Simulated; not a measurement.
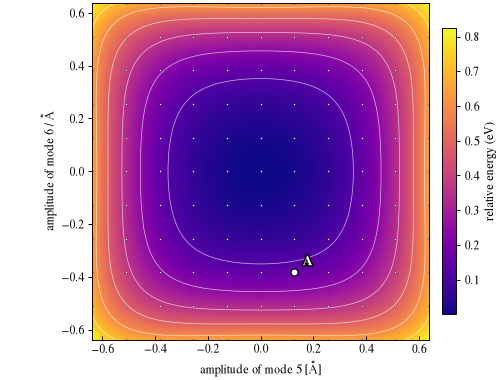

KI (Fm-3m, No. 225; 2 atoms in the cell). The energy is mapped over two normal modes frozen in (zone-centre modes of the 2-atom cell of this scan). First axis: amplitude of mode 5 (89 cm⁻¹), largest displacement. Second axis: amplitude of mode 6 (89 cm⁻¹), largest displacement. Nothing is relaxed (the cell and all other modes fixed). Grid: 11 × 11 points; 21 points were computed and 100 follow by symmetry. Points are written as (first, second). Energies are in eV per cell, from the lowest grid point. All numbers below come from DFT PBE, scalar-relativistic, plane waves, PAW. Settings: cutoff 420 eV, k-mesh 6×6×6, gaussian smearing 0.05 eV, no spin polarisation.

The picture shows a smooth colour map with a few white contour lines, dots at the grid points, the point A. Between grid points the surface is interpolated.

### Which way does the force act at A, and how strong is it?

A, at (0.128 Å, −0.383 Å), is not a stationary point. The computed force is 0.13 eV for each Å towards smaller values of the first coordinate and 0.98 eV for each Å towards larger values of the second coordinate.

Timing: the run behind this (2 atoms in its input) took 76 s of wall time on one thread of Intel Xeon 6975P-C (Granite Rapids). Launch command: `dft run input.yaml --threads 1 --pin off --max-ram 2048MiB --backend cpu --events-out ev --progress --plain --runs-dir out`. The host was shared, so the time is rough. The program was a development build.
